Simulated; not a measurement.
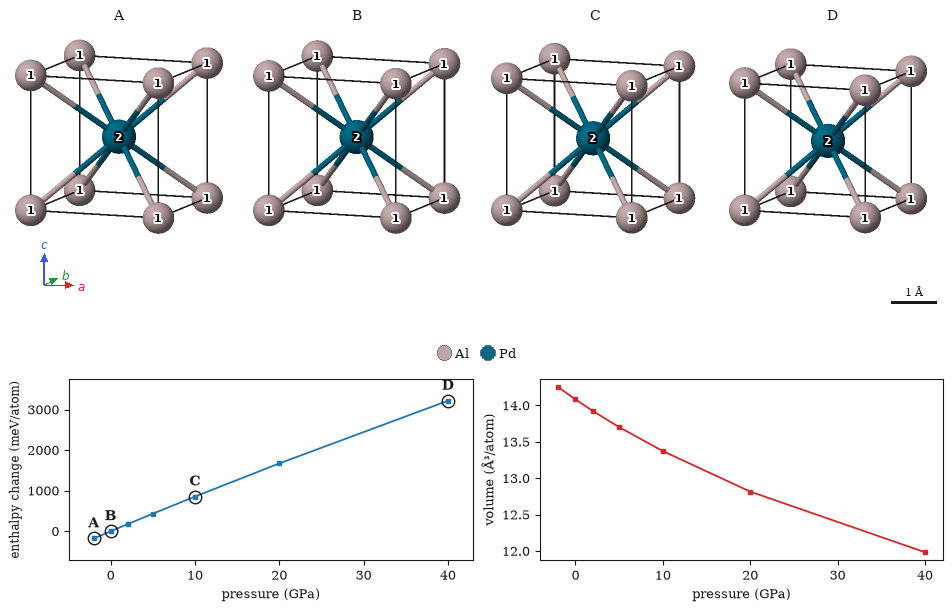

Members of a series of calculations on crystalline AlPd (set up in Pm-3m), marked on the first curve. The picture is a ball-and-stick view of the cell of the calculation, seen slightly off an axis.

Theory: DFT PBEsol, scalar-relativistic, plane waves, PAW. Settings: plane-wave cutoff 420 eV; k-point mesh 14 × 14 × 14; occupations gaussian; smearing width 0.1 eV; no spin polarisation.

> How does the crystal respond to pressure?

The structure is relaxed at several pressures. A (pressure −2.0 GPa): enthalpy change −177 meV/atom, volume 14.25 Å³ per atom. B (pressure 0.0 GPa): enthalpy change 0.0 meV/atom, volume 14.08 Å³ per atom. C (pressure 10.0 GPa): enthalpy change 856 meV/atom, volume 13.37 Å³ per atom. D (pressure 40.0 GPa): enthalpy change 3217 meV/atom, volume 11.98 Å³ per atom. The rest compares A with D. Cell: a = b = c 3.055 → 2.883 Å (−5.6 %). Volume −15.9 %. Some distances before and after: Al–Pd 2.646 → 2.497 Å.

Run times: 7 of the runs behind this (inputs of 2 atoms) took 6.8 to 11 s of wall time each (median 8.4 s), on one thread (processor not recorded). Among them: PBEsol cell relaxation, 11 s. The program was a development build.
